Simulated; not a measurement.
Geometry relaxation, with input and output: K$_{3}$Sr$_{3}$C$_{3}$O$_{8}$F$_{3}$ (charge +2) (part 3 of 3)

K$_{3}$Sr$_{3}$C$_{3}$O$_{8}$F$_{3}$ (defect cell, 20 atoms in the cell, total charge +2); DFT PBE, scalar-relativistic, plane waves, PAW, no spin polarisation; cutoff 420 eV, 3×3×3 k-mesh, Gaussian smearing of 0.05 eV. The structure derives from a Materials Project entry. It belongs to a series of runs on one base structure; here: atom 13 (O) set half-way to the vacancy, atoms relaxed in the symmetry of that start.

Geometry of the input (Å; fractional positions):
```
-5.3222  0.0000  4.7564
2.6611  -4.6091  4.7564
2.6611  4.6091  4.7564
K  0.0000  0.3333  0.6667
K  0.3333  0.6667  -0.0000
K  0.6667  1.0000  0.3333
Sr 0.1667  0.8333  0.5000
Sr 0.5000  0.1667  0.8333
Sr 0.8333  0.5000  0.1667
C  0.1667  0.1667  0.1667
C  0.5000  0.5000  0.5000
C  0.8333  0.8333  0.8333
O  0.1667  0.3076  0.0257
O  0.5000  0.6409  0.3591
O  0.6409  0.3591  0.5000
O  0.9038  0.8333  0.7629
O  0.3076  0.0257  0.1667
O  0.0257  0.1667  0.3076
O  0.3591  0.5000  0.6409
O  0.6924  0.8333  0.9743
F  0.3333  1.0000  0.6667
F  0.6667  0.3333  0.0000
F  1.0000  0.6667  0.3333
```

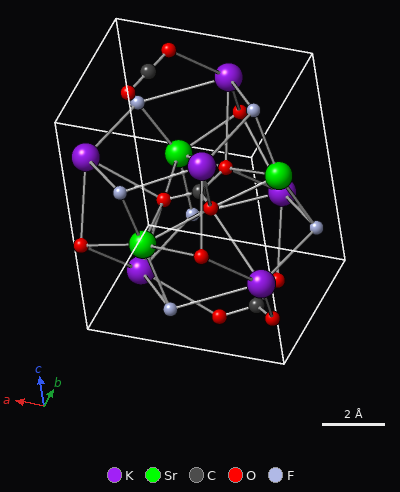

Fig. 1: The geometry at step 7 of the log (ball-and-stick view of the cell of the calculation, seen at an oblique angle).

## What the program printed, continued
```
  k-point 0: bands = ["-28.6124", "-28.6042", "-28.5722", "-24.6742", "-24.5513", "-24.5491", "-21.3700", "-20.3995", "-17.9253", "-17.8409", "-17.2370", "-17.1409", "-17.0581", "-14.9142", "-14.9029", "-14.7376", "-14.7299", "-10.8727", "-10.8506", "-10.7690", "-10.7334", "-10.5019", "-10.4708", "-10.4459", "-10.4307", "-10.4127", "-8.2674", "-8.1842", "-8.1330", "-8.1242", "-8.1112", "-8.0760", "-8.0747", "-8.0177", "-7.9821", "-6.2312", "-5.0497", "-4.9986", "-4.8248", "-3.7807", "-3.4045", "-2.2076", "-2.1353", "-1.8476", "-1.8171", "-1.7587", "-1.6051", "-1.4206", "-1.3321", "0.8906", "0.9129", "1.2425", "1.2911", "1.3383", "1.3879", "1.4595", "1.4702", "1.4894", "1.5088", "1.5555", "2.1666", "2.1712", "2.2049", "2.2161", "2.2680", "2.2695", "2.9824", "2.9964", "6.8751", "7.1381", "7.3273", "9.1673", "9.3975", "9.4591", "10.1912", "10.3824", "10.4108", "10.7112", "10.7245", "10.7516", "11.0229", "11.0302", "11.2170", "11.3397", "11.5578", "11.6059", "11.7891", "11.8555"]
  k-point 1: bands = ["-28.6108", "-28.6056", "-28.5724", "-24.6743", "-24.5509", "-24.5495", "-21.3703", "-20.3992", "-17.9081", "-17.8600", "-17.2420", "-17.1228", "-17.0715", "-14.8769", "-14.8662", "-14.7779", "-14.7649", "-10.8419", "-10.8077", "-10.7706", "-10.6785", "-10.5701", "-10.5238", "-10.4994", "-10.4403", "-10.3525", "-8.2663", "-8.1895", "-8.1348", "-8.1195", "-8.1116", "-8.0790", "-8.0762", "-8.0110", "-7.9918", "-6.2119", "-5.0810", "-4.9974", "-4.8309", "-3.6726", "-3.4843", "-2.1384", "-2.0939", "-1.9247", "-1.8708", "-1.7533", "-1.6298", "-1.4229", "-1.3263", "0.7725", "1.0952", "1.2623", "1.2978", "1.3658", "1.3999", "1.4317", "1.4640", "1.4960", "1.5182", "1.6140", "2.0211", "2.1549", "2.1916", "2.2130", "2.2499", "2.2632", "2.9827", "3.0343", "7.1198", "7.2001", "7.3482", "9.0073", "9.3401", "9.4076", "9.9805", "10.2721", "10.4557", "10.6958", "10.7479", "10.8511", "10.9478", "10.9998", "11.1926", "11.3062", "11.5225", "11.6229", "11.7918", "11.9092"]
  k-point 2: bands = ["-28.6117", "-28.6045", "-28.5725", "-24.6742", "-24.5513", "-24.5492", "-21.3701", "-20.3995", "-17.9077", "-17.8604", "-17.2428", "-17.1240", "-17.0694", "-14.8840", "-14.8673", "-14.7724", "-14.7624", "-10.8351", "-10.7976", "-10.7926", "-10.6821", "-10.5612", "-10.5175", "-10.4913", "-10.4550", "-10.3523", "-8.2655", "-8.1835", "-8.1348", "-8.1233", "-8.1103", "-8.0808", "-8.0782", "-8.0151", "-7.9867", "-6.2244", "-5.0430", "-5.0087", "-4.8257", "-3.7069", "-3.4611", "-2.1738", "-2.0836", "-1.9376", "-1.8481", "-1.7545", "-1.6348", "-1.4076", "-1.3286", "0.7637", "1.0891", "1.2355", "1.2931", "1.3708", "1.3972", "1.4421", "1.4721", "1.4894", "1.5092", "1.6278", "2.0060", "2.1529", "2.1967", "2.2255", "2.2560", "2.2731", "2.9523", "3.0622", "7.1286", "7.2406", "7.3269", "8.8870", "9.3410", "9.4076", "9.8974", "10.2555", "10.4075", "10.7382", "10.7947", "10.8362", "10.9799", "11.1549", "11.3040", "11.4362", "11.5434", "11.7578", "11.8165", "11.8540"]
  k-point 9: bands = ["-28.6096", "-28.6063", "-28.5728", "-24.6743", "-24.5508", "-24.5498", "-21.3705", "-20.3991", "-17.9106", "-17.8593", "-17.2404", "-17.1221", "-17.0738", "-14.8825", "-14.8637", "-14.7720", "-14.7618", "-10.8317", "-10.8066", "-10.7861", "-10.6712", "-10.5632", "-10.5163", "-10.4899", "-10.4571", "-10.3582", "-8.2653", "-8.2015", "-8.1422", "-8.1161", "-8.1092", "-8.0895", "-8.0737", "-8.0170", "-7.9880", "-6.2139", "-5.0526", "-5.0033", "-4.8369", "-3.6500", "-3.4512", "-2.2156", "-2.0970", "-1.9337", "-1.8611", "-1.7453", "-1.6716", "-1.4075", "-1.3235", "0.7851", "1.0920", "1.2557", "1.3206", "1.3457", "1.3762", "1.4219", "1.4644", "1.4887", "1.5134", "1.6261", "2.0166", "2.1787", "2.2105", "2.2292", "2.2448", "2.2672", "2.9549", "3.0656", "7.1323", "7.3476", "7.6150", "9.0429", "9.2350", "9.4982", "9.6089", "10.2621", "10.2683", "10.4480", "10.5938", "10.7176", "10.9514", "11.0515", "11.1274", "11.2103", "11.3822", "11.5884", "11.7260", "11.8476"]
--- Relaxed structure (14 steps of the walk, 14 accepted, 0 SCFs on fresh bases) ---
  F+E_penalty+E_count = -22991.99947871 eV   max|allowed force component| = 1.955e-2 eV/Å
  atoms:
    - { symbol: K, position: [-0.006595218977015427, 0.33333333333333326, 0.673261885643682] }
    - { symbol: K, position: [0.315389747579364, 0.6756433171243922, -0.004901928599887917] }
    - { symbol: K, position: [0.6715685952665544, 0.991023349542274, 0.35127691908730235] }
    - { symbol: Sr, position: [0.20954832186072947, 0.8333333333333333, 0.4571183448059371] }
    - { symbol: Sr, position: [0.46219669550960707, 0.20353873237665443, 0.8384983313789194] }
    - { symbol: Sr, position: [0.828168335287747, 0.4631279342900121, 0.2044699711570595] }
    - { symbol: C, position: [0.17559790059228875, 0.18371612668820764, 0.18109561110504724] }
    - { symbol: C, position: [0.48557105556161934, 0.48295053997845894, 0.4910687660743778] }
    - { symbol: C, position: [0.8018285741463484, 0.8333333333333333, 0.8648380925203181] }
    - { symbol: O, position: [0.15708996878993198, 0.32626307232704044, 0.042067847498375555] }
    - { symbol: O, position: [0.4988883572983712, 0.6144614073198814, 0.34178434384133105] }
    - { symbol: O, position: [0.6245988191682909, 0.34040359433962625, 0.5095766978767347] }
    - { symbol: O, position: [0.9283480689869178, 0.8333333333333333, 0.7383185976797486] }
    - { symbol: O, position: [0.3248823228253356, 0.05220525934678505, 0.16777830936829535] }
    - { symbol: O, position: [0.04432484826852928, 0.17126238352224923, 0.3309085083608784] }
    - { symbol: O, position: [0.3357581583057882, 0.49540428314441737, 0.6223418183981373] }
    - { symbol: O, position: [0.6750619983678934, 0.8333333333333333, 0.991604668298773] }
    - { symbol: F, position: [0.37507345738727144, 0.9588859510594574, 0.6790823435454811] }
    - { symbol: F, position: [0.7013201889699074, 0.33333333333333326, -0.03465352230324098] }
    - { symbol: F, position: [0.9875843231211852, 0.707780715607209, 0.2915932092793952] }
```

## Trajectory as extended XYZ (Å, eV, eV/Å), 5 of the 14 frames kept, from step=1 to step=14
```
20
Lattice="-5.3222 0.0000 4.7564 2.6611 -4.6091 4.7564 2.6611 4.6091 4.7564" Properties=species:S:1:pos:R:3:forces:R:3 step=1 energy=-22935.98553
K     2.6611    1.5364    4.7564   -0.4153  -0.2398   0.0000
K     0.0000   -3.0727    4.7564   -0.1844   0.3967   0.2683
K     0.0000   -3.0727    9.5128    0.2514  -0.3581  -0.2683
Sr    2.6611   -1.5364    7.1346   -3.3209  -1.9173   0.0000
Sr    0.0000    3.0727    7.1346    1.7996  -0.5421   0.0813
Sr   -2.6611   -1.5364    7.1346    0.4303   1.8295  -0.0813
C     0.0000    0.0000    2.3782   -0.2497   0.2675   0.0853
C     0.0000    0.0000    7.1346    0.1068  -0.3500  -0.0853
C     0.0000    0.0000   11.8910  338.9870 195.7143   0.0000
O     0.0000   -1.2991    2.3782    0.0741  -0.5340  -0.1018
O     0.0000   -1.2991    7.1346    0.0099   0.0161   0.0774
O    -1.1250    0.6495    7.1346   -0.4254   0.3312   0.1018
O    -0.5625   -0.3248   11.8910  -335.3265 -193.6009   0.0000
O    -1.1250    0.6495    2.3782    0.0189   0.0005  -0.0774
O     1.1250    0.6495    2.3782    0.4699   0.3202  -0.0149
O     1.1250    0.6495    7.1346    0.5123   0.2469   0.0149
O     1.1250    0.6495   11.8910   -2.8075  -1.6209   0.0000
F     2.6611   -1.5364    9.5128    0.1262   0.2782  -0.1705
F    -2.6611   -1.5364    4.7564   -0.3622  -0.2091   0.0000
F    -2.6611   -1.5364    9.5128    0.3040  -0.0298   0.1705
20
Lattice="-5.3222 0.0000 4.7564 2.6611 -4.6091 4.7564 2.6611 4.6091 4.7564" Properties=species:S:1:pos:R:3:forces:R:3 step=4 energy=-22991.23426
K     2.5954    1.4985    4.7564   -0.0350  -0.0202   0.0000
K     0.0041   -3.0368    4.7388    0.0126   0.0133  -0.0324
K     0.0332   -3.0872    9.5304    0.0178   0.0043   0.0324
Sr    2.3197   -1.7334    7.1346    0.3802   0.2195   0.0000
Sr    0.2951    2.9235    7.1345   -0.1426   0.1201   0.0309
Sr   -2.6428   -1.2062    7.1347    0.0327  -0.1836  -0.0309
C     0.0149   -0.0171    2.2804    0.0680   0.0231   2.8587
C    -0.0073    0.0214    7.2323    0.0540   0.0474  -2.8587
C     0.2136    0.1233   11.8910    2.9974   1.7306   0.0000
O     0.0687   -1.3203    2.3959    0.2964   0.1394  -0.9762
O    -0.0676   -1.2791    7.1110   -0.3373   0.2685   0.9799
O    -1.1090    0.7196    7.1169    0.2689   0.1869   0.9762
O    -0.7420   -0.4284   11.8910   -6.6364  -3.8315   0.0000
O    -1.1415    0.5810    2.4018    0.0639  -0.4264  -0.9799
O     1.1145    0.6825    2.4000   -0.3828   0.1566  -0.9818
O     1.1483    0.6239    7.1128   -0.0558  -0.4098   0.9818
O     1.1983    0.6918   11.8910    3.5882   2.0717   0.0000
F     2.6311   -1.4850    9.5271   -0.0904   0.0637  -0.0105
F    -2.7323   -1.5775    4.7564   -0.1093  -0.0631   0.0000
F    -2.6316   -1.5880    9.4984    0.0100  -0.1101   0.0105
20
Lattice="-5.3222 0.0000 4.7564 2.6611 -4.6091 4.7564 2.6611 4.6091 4.7564" Properties=species:S:1:pos:R:3:forces:R:3 step=7 energy=-22991.84617
K     2.6404    1.5245    4.7564    0.0223   0.0129   0.0000
K     0.0444   -3.1078    4.7129    0.0190  -0.0032   0.0033
K    -0.0082   -3.0168    9.5562    0.0067   0.0181  -0.0033
Sr    2.3179   -1.7345    7.1346    0.0975   0.0563   0.0000
Sr    0.3220    2.9216    7.1464   -0.1121   0.0875   0.0297
Sr   -2.6309   -1.1819    7.1228    0.0198  -0.1408  -0.0297
C     0.0326   -0.0166    2.4083   -0.0086   0.0283   0.3777
C     0.0019    0.0365    7.1045    0.0202  -0.0215  -0.3777
C     0.2080    0.1201   11.8910    1.0023   0.5787   0.0000
O     0.1297   -1.3295    2.4124    0.0370   0.7691  -0.1233
O    -0.1021   -1.2733    7.0856   -0.0411   0.8320   0.1194
O    -1.0866    0.7771    7.1003    0.6845  -0.3525   0.1233
O    -0.7766   -0.4484   11.8910   -2.6692  -1.5411   0.0000
O    -1.1537    0.5482    2.4271    0.7000  -0.4516  -0.1194
O     1.1160    0.7286    2.4249   -0.7329  -0.3391  -0.1035
O     1.1890    0.6022    7.0879   -0.6601  -0.4652   0.1035
O     1.2060    0.6963   11.8910    1.7392   1.0041   0.0000
F     2.5510   -1.4374    9.5448   -0.0602   0.0533   0.0020
F    -2.8080   -1.6212    4.7564   -0.0785  -0.0453   0.0000
F    -2.6304   -1.6811    9.4808    0.0161  -0.0788  -0.0020
20
Lattice="-5.3222 0.0000 4.7564 2.6611 -4.6091 4.7564 2.6611 4.6091 4.7564" Properties=species:S:1:pos:R:3:forces:R:3 step=11 energy=-22991.99478
K     2.6983    1.5579    4.7564   -0.0026  -0.0015   0.0000
K     0.1122   -3.1462    4.6957    0.0040  -0.0058   0.0000
K    -0.0075   -2.9388    9.5735   -0.0031   0.0064   0.0000
Sr    2.3191   -1.7338    7.1346    0.0248   0.0143   0.0000
Sr    0.3169    2.9239    7.1620   -0.0149   0.0024  -0.0134
Sr   -2.6315   -1.1875    7.1071   -0.0054  -0.0141   0.0134
C     0.0361   -0.0124    2.5225    0.0099   0.0121  -0.0407
C     0.0073    0.0375    6.9903    0.0154   0.0026   0.0407
C     0.2555    0.1475   11.8910   -0.0789  -0.0455   0.0000
O     0.1466   -1.3092    2.4742   -0.0054  -0.0604   0.0152
O    -0.1116   -1.2560    6.9878   -0.0103  -0.0748  -0.0389
O    -1.0605    0.7816    7.0385   -0.0550   0.0255  -0.0152
O    -0.7570   -0.4370   11.8910    0.2692   0.1554   0.0000
O    -1.1435    0.5313    2.5250   -0.0699   0.0285   0.0389
O     1.0977    0.7387    2.5461    0.0577   0.0225   0.0339
O     1.1886    0.5813    6.9666    0.0484   0.0387  -0.0339
O     1.2696    0.7330   11.8910   -0.1938  -0.1119   0.0000
F     2.3848   -1.3268    9.5786   -0.0056   0.0139   0.0018
F    -2.9410   -1.6980    4.7564    0.0071   0.0041   0.0000
F    -2.6177   -1.8804    9.4469    0.0093  -0.0118  -0.0018
20
Lattice="-5.3222 0.0000 4.7564 2.6611 -4.6091 4.7564 2.6611 4.6091 4.7564" Properties=species:S:1:pos:R:3:forces:R:3 step=14 energy=-22991.99948
K     2.7137    1.5668    4.7564   -0.0036  -0.0021   0.0000
K     0.1063   -3.1367    4.6904   -0.0044  -0.0040   0.0097
K    -0.0022   -2.9487    9.5787   -0.0057  -0.0018  -0.0097
Sr    2.3187   -1.7340    7.1346    0.0067   0.0039   0.0000
Sr    0.3131    2.9266    7.1547   -0.0008   0.0098  -0.0065
Sr   -2.6311   -1.1922    7.1144    0.0081  -0.0056   0.0065
C     0.0362   -0.0121    2.5704   -0.0059  -0.0130   0.0006
C     0.0077    0.0374    6.9424   -0.0142   0.0014  -0.0006
C     0.2515    0.1452   11.8910   -0.0185  -0.0107   0.0000
O     0.1441   -1.3099    2.4991   -0.0025   0.0056  -0.0054
O    -0.1105   -1.2568    6.9212    0.0020  -0.0036  -0.0024
O    -1.0623    0.7797    7.0137    0.0036  -0.0050   0.0054
O    -0.7585   -0.4379   11.8910    0.0088   0.0051   0.0000
O    -1.1437    0.5327    2.5916   -0.0021   0.0035   0.0024
O     1.1004    0.7358    2.5993    0.0036   0.0068   0.0020
O     1.1875    0.5851    6.9134    0.0077  -0.0003  -0.0020
O     1.2635    0.7295   11.8910    0.0180   0.0104   0.0000
F     2.3626   -1.2896    9.5748    0.0009   0.0025   0.0195
F    -2.9377   -1.6961    4.7564   -0.0047  -0.0027   0.0000
F    -2.5967   -1.9183    9.4507    0.0027  -0.0004  -0.0195
```

## Results in brief

| quantity | value |
| --- | --- |
| outcome | converged |
| electrons treated | 136 |
| free energy | −22991.9995 eV |
| Fermi energy | 4.971 eV |
| gap on the k-point mesh | 3.81 eV |
| pressure | 4.61 GPa |
| final volume | 350.03 Å³ |
| largest force (length of the vector) at the end | 0.021 eV/Å |
| hardware | 4 threads of Arm Neoverse V2, 24 GiB of memory available, shared host |
| wall time | 3.1 min (CPU time 12 min) |
| peak memory | 1.1 GiB |

## Remarks

Warnings of the run: the SCF threshold is looser than advised for the printed stress.
